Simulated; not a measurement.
## Run report: Mo, band-structure calculation

System: Mo (Im-3m, 1 atom in the cell).
Method: DFT PBE, spin-orbit coupling, plane waves, PAW.

The structure derives from an entry of the Crystallography Open Database. Figures and captions count atoms from 1; the log counts them from 0 in places.

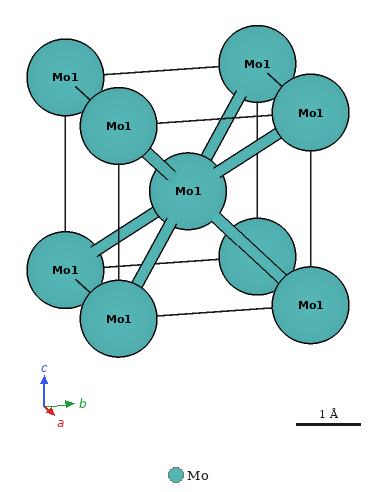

Fig. 1: The structure (ball-and-stick view of the cell 2 times as large as that of the calculation, set on its symmetry axes, seen slightly off an axis; atoms are numbered from 1 in the order of the input). Near neighbours in the crystal (not all of them lie inside the picture): Mo has 8 Mo at 2.74 Å.

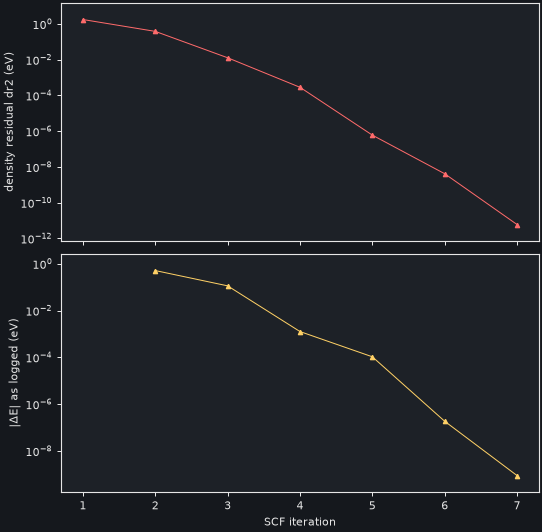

Fig. 2: Convergence of the self-consistent field: density residual dr2 and size of the energy change against the SCF iteration. The residual falls at every step.

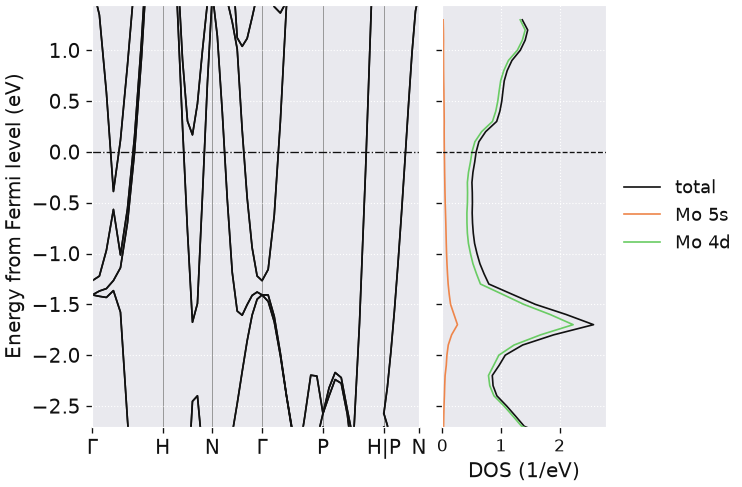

Fig. 3: Band structure along Γ–H–N–Γ–P–H|P–N and density of states (projected on Löwdin-orthogonalised atomic shells), with energies from the Fermi level. Bands cross the Fermi level: a metal at this level of theory.

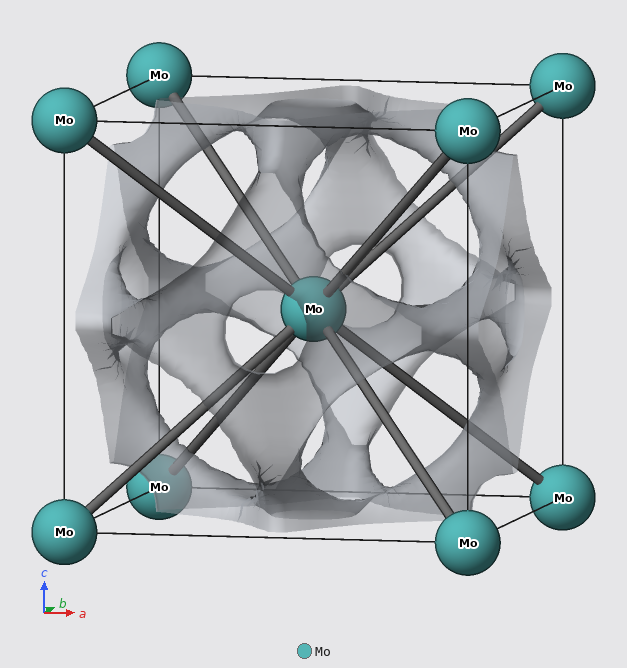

Fig. 4: Isosurface of the ELF at 0.4 (grey), seen slightly off an axis. Core shells and regions of very low density are left out. Sticks mark near contacts. The outline is the cell set on symmetry axes. Values along some short contacts: Mo–Mo (2.74 Å): the ELF is about 0.30 at the midpoint; no localised pair between them. The fields are those of the smooth PAW valence density.

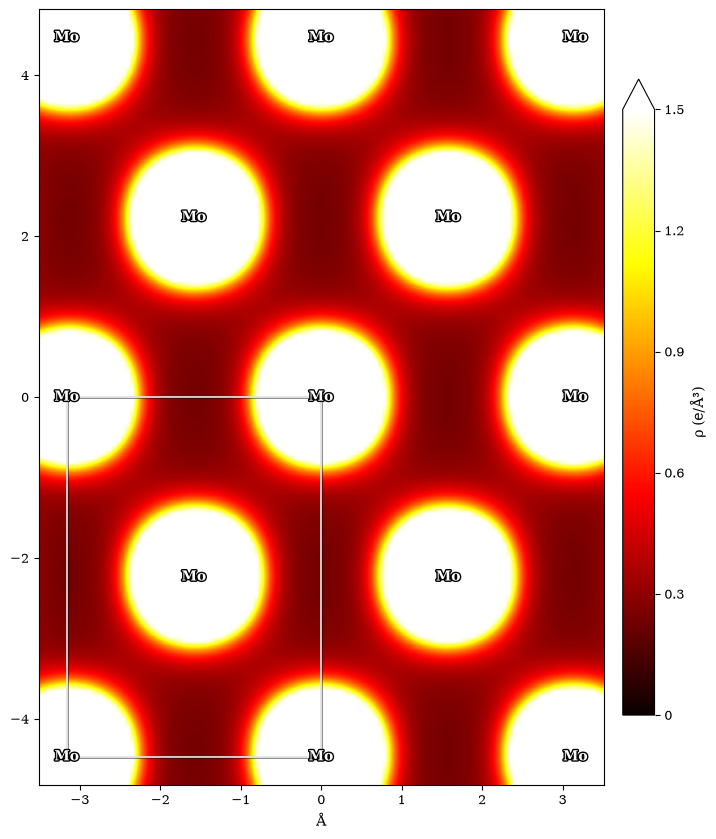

Fig. 5: Valence pseudo-density on the (011̄) plane of the conventional cell. The section cuts through Mo sites. Mo–Mo (2.74 Å): ρ at the midpoint is about 0.37 e/Å³. Away from the nuclei the density in this plane falls to 0.24 e/Å³ at its lowest.

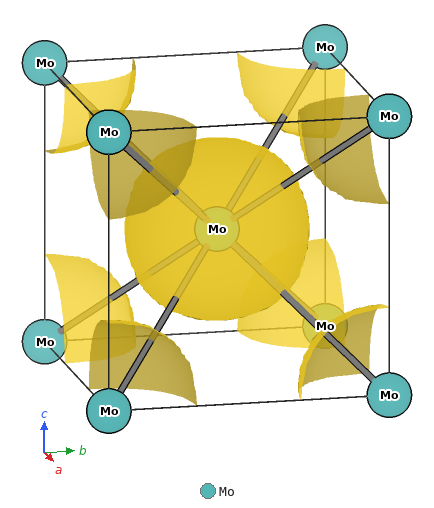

Fig. 6: Isosurface of the valence electron density at 0.6 e/Å³ (yellow), seen slightly off an axis. Sticks mark near contacts. The outline is the cell set on symmetry axes. At this value the density breaks into separate islands; it holds about 75 % of the electrons treated as valence (semicore included). It is pinched off along the Mo–Mo (2.74 Å) contacts. On the grid the lowest density along these lines, outside the cores, is 0.37 e/Å³ (Mo–Mo, 2.74 Å).

These pictures come from the run below.

**Input file**
```yaml
crystal:
  lattice:
    - [-1.5802206812, 1.5802206812, 1.5802206812]
    - [1.5802206812, -1.5802206812, 1.5802206812]
    - [1.5802206812, 1.5802206812, -1.5802206812]
  atoms:
    - { symbol: Mo, position: [0.0, 0.0, 0.0] }
basis:
  ecutwfc: 420
kpoints:
  mp_grid: { grid: [18, 18, 18] }
  band_path:
    path:
      - [[0.0, 0.0, 0.0], [0.5, -0.5, 0.5], [0.0, 0.0, 0.5], [0.0, 0.0, 0.0], [0.25, 0.25, 0.25], [0.5, -0.5, 0.5]]
      - [[0.25, 0.25, 0.25], [0.0, 0.0, 0.5]]
    npoints: 10
hamiltonian:
  xc: pbe
scf:
  occupations: { method: gaussian, width: 0.1 }
output:
  forces: true
  stress: true
  eigenvalues: true
  populations: true
  dos: { projected: true, de: 0.02 }
  bader: false
  write_density: true
  write_potential: true
  elf: true
  volumetric_format: npy
magnetization:
  noncollinear: true
  spin_orbit: true
```

Run as:
```bash
dft run input.yaml --threads 1 --pin off --max-ram 2560MiB --backend cpu --events-out ev --progress --plain --runs-dir out
```

**What the program printed**
```
Engine: dft, x86_64-unknown-linux-gnu
Pseudopotentials: kind: paw_fr
Pseudopotential: Mo, paw_fr, valence charge 14, recommended cutoff 420 eV (normal), Mo.paw#standard-fr
Functional definition: PBE
  parameter kappa = 0.804
  parameter beta = 0.06672455060314922
  exchange = pbe_x(kappa = kappa, mu = beta*pi^2/3)
  correlation = pbe_c(beta = beta)
non-collinear run that drives no moment, with spin-orbit: no starting moment large enough to seed its density (crystal.atoms[].spin), no starting occupations that ask for one, no magnetisation constraint and no magnetic field, so the semilocal B_xc is pinned to zero
Crystal: 1 atoms, lattice volume = 15.784 Å³
Basis set: ecut = 420 eV, 321 PW (Γ), exchange–correlation on 40×40×40 points (8 copies of the dense FFT grid, shifted against one another)
Bands: 22, of which v1, the nominal top of the filled ones, is band 14 counted from 1 (13 counted from 0)
Symmetry: 48 space group operations + 48 with time reversal
Magnetic group: BNS 229.141 (UNI 1643), of the structure as read, at distance tolerance 2.5e-5 Å
k-points: 195 of 5832
Projection manifold: j_resolved (fully-relativistic pseudo-atomic orbitals)
Non-local potential: Mo, projectors of the file, l = 0: 3, l = 1: 4, l = 2: 4, l = 3: 2
PAW form: soft (Blöchl's): semilocal exchange-correlation on the pseudo side does not see the compensation charge
PAW one-centre angular grid: Mo, 590 points (default); XC on 64 Gauss nodes
Initial density: superposition of atomic densities (chi_scale 0.1, normalization cell)
Initial wavefunctions: pseudopotential atomic-orbital guess
Functional: x = pbe(κ = 0.804, μ = 0.2195149727645171), c = pbe(β = 0.06672455060314922)
SCF iter   1: F=—  HF=-4957.820732 eV  |F-HF|=—  |Δ(HF+E_count)|=         —  Δρ=1.06e-1  dr2=1.78e0  dr2_m=0.00e0 (ungated)  ethr=3.10e-3  |M|=0.00e0 ∫|m|=0.00e0 μB  |m|>n=0.0e0 m-floor=0.0e0 τ_xc=0.0e0  β_m=0.30  ⟨swp⟩=7.1  Hψ=11678  notcnv=0  defer=12
preconditioner: auto → none  [metal: Δε(μ)=0.005 eV  Ē_g=8.558 eV  σ=0.100 eV  W_gap=0.03  n_scr=0 (ndim 8)  ℏωp=22.9 eV  f_vac=0.000  D(μ)=0.80/eV (n_scr^D=12)]
SCF iter   2: F=—  HF=-4957.308075 eV  |F-HF|=—  |Δ(HF+E_count)|=   5.13e-1  Δρ=5.47e-2  dr2=3.86e-1  dr2_m=0.00e0 (ungated)  ethr=3.10e-3  |M|=0.00e0 ∫|m|=0.00e0 μB  |m|>n=0.0e0 m-floor=0.0e0 τ_xc=0.0e0  β_m=0.43  ⟨swp⟩=2.9  Hψ=4772  notcnv=0  defer=488
SCF iter   3: F=—  HF=-4957.194434 eV  |F-HF|=—  |Δ(HF+E_count)|=   1.14e-1  Δρ=1.61e-2  dr2=1.29e-2  dr2_m=0.00e0 (ungated)  ethr=2.75e-3  |M|=0.00e0 ∫|m|=0.00e0 μB  |m|>n=0.0e0 m-floor=0.0e0 τ_xc=0.0e0  β_m=0.66  ⟨swp⟩=3.0  Hψ=3722  notcnv=0  defer=488
SCF iter   4: F=—  HF=-4957.193161 eV  |F-HF|=—  |Δ(HF+E_count)|=   1.27e-3  Δρ=1.42e-3  dr2=2.87e-4  dr2_m=0.00e0 (ungated)  ethr=9.24e-5  |M|=0.00e0 ∫|m|=0.00e0 μB  |m|>n=0.0e0 m-floor=0.0e0 τ_xc=0.0e0  β_m=0.83  ⟨swp⟩=2.0  Hψ=3360  notcnv=0  defer=480
SCF iter   5: F=—  HF=-4957.193055 eV  |F-HF|=—  |Δ(HF+E_count)|=   1.06e-4  Δρ=9.50e-5  dr2=6.04e-7  dr2_m=0.00e0 (ungated)  ethr=2.05e-6  |M|=0.00e0 ∫|m|=0.00e0 μB  |m|>n=0.0e0 m-floor=0.0e0 τ_xc=0.0e0  β_m=0.89  ⟨swp⟩=2.0  Hψ=3091  notcnv=0  defer=480
SCF iter   6: F=—  HF=-4957.193055 eV  |F-HF|=—  |Δ(HF+E_count)|=   1.86e-7  Δρ=6.59e-6  dr2=4.17e-9  dr2_m=0.00e0 (ungated)  ethr=7.14e-10  |M|=0.00e0 ∫|m|=0.00e0 μB  |m|>n=0.0e0 m-floor=0.0e0 τ_xc=0.0e0  β_m=0.92  ⟨swp⟩=11.9  Hψ=14765  notcnv=0
SCF iter   7: F=-4957.193055 eV  HF=-4957.193055 eV  |F-HF|=0.00e0  |Δ(HF+E_count)|=  8.89e-10  Δρ=2.91e-7  dr2=5.99e-12  dr2_m=0.00e0 (ungated)  ethr=2.98e-11  |M|=0.00e0 ∫|m|=0.00e0 μB  |m|>n=0.0e0 m-floor=0.0e0 τ_xc=0.0e0  ⟨swp⟩=4.0  Hψ=9601  notcnv=0
SCF 1 converged in 7 iterations: F = -4957.193055 eV  dr2 = 5.99e-12
  greatest PAW one-centre occupation: 0.998 electrons in one spin orbital (limit 2), on the Mo atom at site 0 (counted from 0), in its partial waves of l = 0
NSCF: frozen V_eff on 62 k-points
SCF converged after 7 iterations
Magnetization: |M| = 0.0000 μB,  M = (+0.0000, +0.0000, +0.0000) μB
Absolute magnetization: 0.0000 μB (∫|m|)
  site 0: m = (+0.0000, +0.0000, +0.0000) μB, |m| = 0.0000 μB  (R = 1.13 Å)
Free energy (F): -4957.193055 eV
Harris-Foulkes:  -4957.193055 eV  (|F-HF|=0.00e0)
Internal energy: -4957.190363 eV  (E = F + TS)
E sigma→0 (E₀):  -4957.191709 eV
Entropy (-TS):   -0.002692 eV (-2.692 meV/atom)
Fermi energy:    20.885399 eV
--- Per-component energies (eV) ---
  E_band       = -58.222199
  E_kinetic    = 440.583871
  E_local      = -790.571547  (includes V_loc(G=0)·N_el)
  E_nonlocal   = 142.180913
  E_hartree    = 261.166352
  E_xc         = -183.483266
  E_vxc        = -229.005688  (∫ρ·V_xc dr)
  E_paw        = -3202.116534  (= ΣΔE_a)
  E_vpaw       = -143.742441  (= ΣTr[D̂ρ^β])
  E_aug_tail   = 0.000043  (compensation charges beyond the density's cutoff)
  E_ewald      = -1624.950194
  E_smearing   = -0.002692  (= −TS)
  E_closure    = -0.000000  (closes the sum)
  Σ components = -4957.193055   (vs F -4957.193055, Δ=0.00e0)
--- Forces (eV/Å), atoms counted from 1 ---
  atom   1  Mo    -0.00000000     0.00000000     0.00000000
  max |Σ_I F_I| component: 1.22e-30 eV/Å
--- Stress (GPa, compression-positive) ---
        0.090821      -0.000000      -0.000000
       -0.000000       0.090821      -0.000000
        0.000000       0.000000       0.090821
  P = ⅓ Tr σ = 0.0908 GPa (0.908 kbar)
--- Band table (eV; the first three rows and the last of 195) ---
  k-point 0: bands = ["-40.3941", "-40.3941", "-15.4618", "-15.4618", "-12.8685", "-12.8685", "-12.8685", "-12.8685", "13.6764", "13.6764", "19.4782", "19.4782", "19.4782", "19.4782", "19.6186", "19.6186", "22.5214", "22.5214", "22.5214", "22.5214", "35.5491", "35.5491"]
  k-point 1: bands = ["-40.3866", "-40.3866", "-15.4787", "-15.4787", "-12.9027", "-12.9027", "-12.8752", "-12.8752", "13.8119", "13.8119", "19.4245", "19.4245", "19.5064", "19.5064", "19.6825", "19.6825", "22.4079", "22.4079", "22.5236", "22.5236", "35.6502", "35.6502"]
  k-point 2: bands = ["-40.3649", "-40.3649", "-15.5283", "-15.5283", "-12.9992", "-12.9992", "-12.8942", "-12.8942", "14.1989", "14.1989", "19.2295", "19.2295", "19.4578", "19.4578", "20.0355", "20.0355", "22.1569", "22.1569", "22.5353", "22.5353", "35.8907", "35.8907"]
  k-point 194: bands = ["-39.9602", "-39.9602", "-16.2936", "-16.2936", "-13.8587", "-13.8587", "-13.8587", "-13.8587", "15.5106", "15.5106", "15.5106", "15.5106", "24.7299", "24.7299", "24.7299", "24.7299", "24.9314", "24.9314", "29.3594", "29.3594", "30.0771", "30.0771"]
--- Löwdin populations: 1 site ---
  site symbol       q [e]
     0     Mo     13.9215
  spilling = 0.005606 (of n_electrons = 14.000000)
```

**File populations.tsv**
```
# site	symbol	l	j	q
# orbitals = lowdin
# n_electrons = 14.000000
# spilling = 0.005606
0	Mo	0_4S	0.5	1.944759
0	Mo	0_5S	0.5	0.752051
0	Mo	1_4P	0.5	1.995678
0	Mo	1_4P	1.5	3.989812
0	Mo	2_4D	1.5	2.179424
0	Mo	2_4D	2.5	3.059794
```

**Summary**

```json
{"quantity": "outcome", "value": "converged"}
{"quantity": "space group (tolerance 0.01 Å)", "value": "Im-3m (229)"}
{"quantity": "electrons treated", "value": "14"}
{"quantity": "free energy", "value": "−4957.1931 eV"}
{"quantity": "Fermi energy", "value": "20.885 eV"}
{"quantity": "gap on the k-point mesh", "value": "none (metallic)"}
{"quantity": "net moment of the cell", "value": "0.00 μB"}
{"quantity": "integrated absolute moment", "value": "0.00 μB"}
{"quantity": "pressure", "value": "0.09 GPa"}
{"quantity": "largest force (length of the vector)", "value": "under 0.001 eV/Å"}
{"quantity": "hardware", "value": "1 thread of Intel Xeon (Granite Rapids), 192 GiB of memory available, shared host"}
{"quantity": "wall time", "value": "8 s"}
{"quantity": "peak memory", "value": "0.46 GiB"}
```
